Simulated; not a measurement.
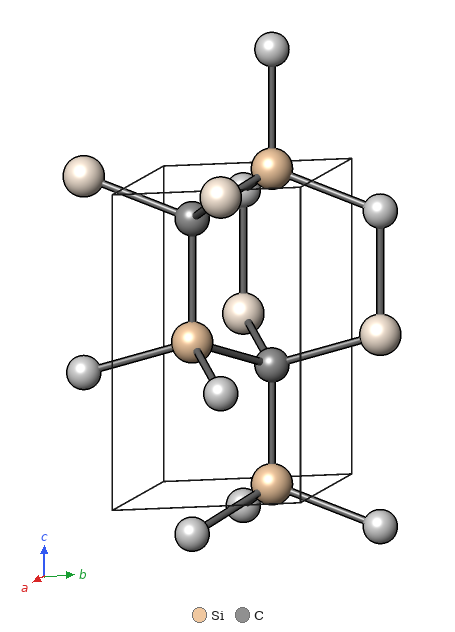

We look at a ball-and-stick model of the crystal slightly off an axis. The conventional unit cell is drawn as a box. Atoms just outside the outline that bond to atoms inside are added, in fainter colours.

The box has a = 3.076 Å, b = 3.076 Å, c = 5.048 Å, α = 90.00°, β = 90.00°, γ = 120.00°.

> What ratio of elements does the structure have?

SiC. The cell holds 2 Si, 2 C, counting shared atoms by their share.

> Identify the space group.

P3m1 (No. 156), with Si on 1b, Si on 1c, C on 1b and C on 1c.

> What lies around Si?

Four C in a distorted tetrahedral arrangement at about 1.9 to 2.0 Å.

> What is C bonded to?

Four Si in a tetrahedral arrangement at about 1.9 to 2.0 Å.

> How do the bonded atoms link up through the crystal?

The bonds build a three-dimensional framework.

Provenance: a structure as deposited in the Crystallography Open Database. The cell was then strained or its atoms displaced on purpose. An electronic-structure calculation with the program was run on it.

At this level of theory the run's own cell isn't at rest (force components up to 1.7 eV/Å), so its distances can differ from those at equilibrium, the more so the softer the solid.

Timing: the PBE single point behind this (4 atoms in its input) needed 2.5 s of wall time on 2 threads of Arm Neoverse V1, with a peak memory of 0.34 GiB. Command: `dft run input.yaml --threads 2 --pin off --max-ram 5120MiB --backend cpu --events-out ev --progress --plain --runs-dir out`. The host was shared, and the program was a development build.
